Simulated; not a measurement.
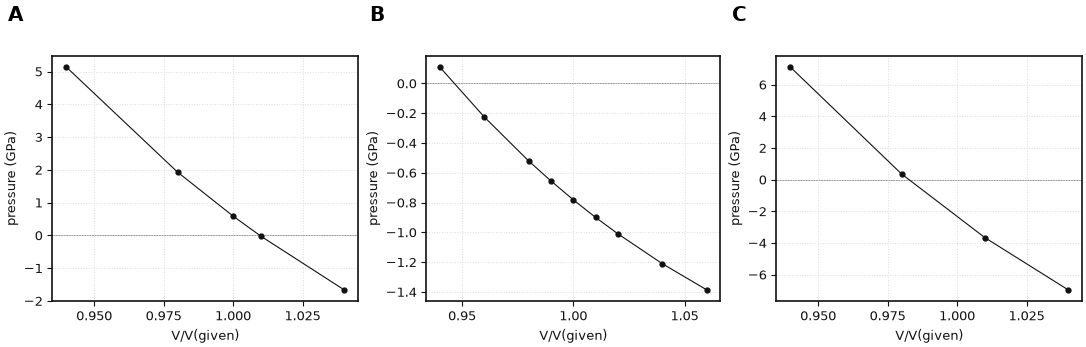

Each panel shows the pressure against V/V(given) for one of these solids: HgS, F-43m (No. 216), 25.1 Å³/atom; RbAu, Pm-3m (No. 221), 34.4 Å³/atom; ZnAu, Pm-3m (No. 221), 15.6 Å³/atom.

Computed with an electronic-structure code: periodic Kohn-Sham DFT of a crystal at fixed atoms, scaled to the stated factor times the given cell; pressure positive in compression. Level: PBEsol, no spin-orbit coupling.

### Which panel belongs to which solid?

A is HgS (pressure from −1.662 GPa to 5.137 GPa); B is RbAu (pressure from −1.386 GPa to 0.110 GPa); C is ZnAu (pressure from −7.0 GPa to 7.1 GPa).

For HgS, limits of the calculation: no spin-orbit coupling on heavy atoms.

For RbAu, limits of the calculation: PAW files made with PBE; no spin-orbit coupling on heavy atoms; small gap, it may come from the mesh.

For ZnAu, limits of the calculation: PAW files made with PBE; no spin-orbit coupling on heavy atoms.

Run times: 18 timed runs behind this (inputs of 2 atoms) took 4.1 to 15 s of wall time each (median 5.1 s), on one thread of Arm Neoverse V2. The hosts were shared, and the program was a development build.
